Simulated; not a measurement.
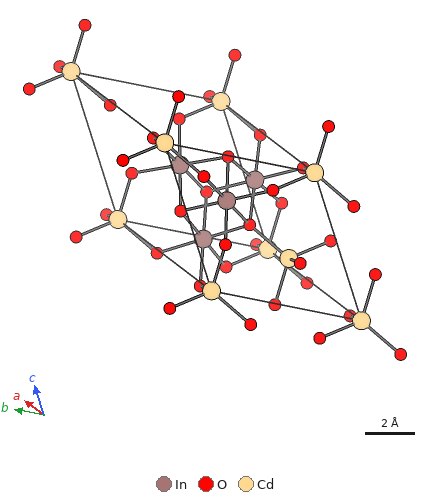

Starting frame of a dynamics run of a 14-atom cell of CdIn₂O₄ (set up in Fd-3m). A ball-and-stick model of the reduced simulation cell, seen from a free direction. Bonds to atoms that aren't drawn are left out. Lengths and directions refer to the drawn axes.

The calculation used DFT, PAW plane waves, PBE.

Input
```yaml
crystal:
  lattice:
    - [0.0, 4.606651, 4.606651]
    - [4.606651, 0.0, 4.606651]
    - [4.606651, 4.606651, 0.0]
  atoms:
    - { symbol: In, position: [0.625, 0.625, 0.625] }
    - { symbol: In, position: [0.125, 0.625, 0.625] }
    - { symbol: In, position: [0.625, 0.625, 0.125] }
    - { symbol: In, position: [0.625, 0.125, 0.625] }
    - { symbol: O, position: [0.865, 0.865, 0.865] }
    - { symbol: O, position: [0.845, 0.385, 0.385] }
    - { symbol: O, position: [0.865, 0.865, 0.405] }
    - { symbol: O, position: [0.385, 0.845, 0.385] }
    - { symbol: O, position: [0.405, 0.865, 0.865] }
    - { symbol: O, position: [0.385, 0.385, 0.385] }
    - { symbol: O, position: [0.865, 0.405, 0.865] }
    - { symbol: O, position: [0.385, 0.385, 0.845] }
    - { symbol: Cd, position: [0.0, 0.0, 0.0] }
    - { symbol: Cd, position: [0.25, 0.25, 0.25] }
kpoints:
  mp_grid: { grid: [3, 3, 3] }
magnetization:
  spin_polarized: false
scf:
  occupations: { method: gaussian, width: 0.1 }
hamiltonian:
  pseudopotentials: { kind: paw }
  xc: pbe
basis:
  ecutwfc: 420
md:
  timestep: 1.0
  n_steps: 60
  ensemble: npt_langevin
  temperature: 1200.0
  initial_velocities: maxwell_boltzmann
  seed: 467556
  pressure: 0.0
```

Command:
```bash
dft run input.yaml --threads 2 --pin off --max-ram 2560MiB --backend cpu --events-out ev --progress --plain --runs-dir out
```

### What does the trajectory do?

The mean temperature in the second half is 855 K (standard deviation 66 K). The potential energy still changes at the end, so equilibrium isn't shown. The pressure hasn't settled at its target of 0.0 GPa. The potential energy in the second half lies on average 81.9 meV per atom above the first frame. The mean pressure there is −2.0 GPa. The volume ends +8.2 % from the start. Root-mean-square distances from the starting positions over the second half, with the common drift of all atoms taken out: O 0.20 Å, Cd 0.17 Å, In 0.16 Å. The run lasts only 60 fs, too short to tell vibration from diffusion. The conserved quantity stays between −0.021 and 0.073 meV per atom of its start. A straight-line fit has a slope that amounts to −0.014 meV per atom over 60 fs (under 0.1 % of the mean kinetic energy), and the ripple about it is 0.1 % of the kinetic energy's fluctuation. With a drift under 2 % and a ripple under 7 %, the integration is accurate.

Along the run (each row but the first and the last is the mean over the interval that it begins):

```json
{"time (fs)": "0.0", "potential energy (meV/atom)": "0.0", "T (K)": "1114", "p (GPa)": "4.7"}
{"time (fs)": "7.0", "potential energy (meV/atom)": "31.8", "T (K)": "927", "p (GPa)": "5.1"}
{"time (fs)": "14.0", "potential energy (meV/atom)": "74.3", "T (K)": "670", "p (GPa)": "5.6"}
{"time (fs)": "21.0", "potential energy (meV/atom)": "92.6", "T (K)": "583", "p (GPa)": "4.3"}
{"time (fs)": "28.0", "potential energy (meV/atom)": "78.3", "T (K)": "711", "p (GPa)": "1.5"}
{"time (fs)": "35.0", "potential energy (meV/atom)": "72.1", "T (K)": "875", "p (GPa)": "-1.4"}
{"time (fs)": "42.0", "potential energy (meV/atom)": "83.0", "T (K)": "908", "p (GPa)": "-3.0"}
{"time (fs)": "49.0", "potential energy (meV/atom)": "88.4", "T (K)": "875", "p (GPa)": "-3.3"}
{"time (fs)": "56.0", "potential energy (meV/atom)": "90.3", "T (K)": "875", "p (GPa)": "-2.9"}
```

The paths of the atoms, magnified 2 times:

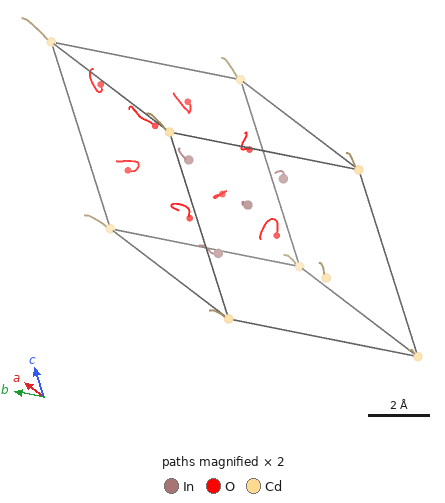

The run behind this (14 atoms in its input) needed 6.2 min (wall time) on 2 threads of Intel Xeon Platinum 8488C (Sapphire Rapids). The host was shared, so the time is rough. The program was a development build.
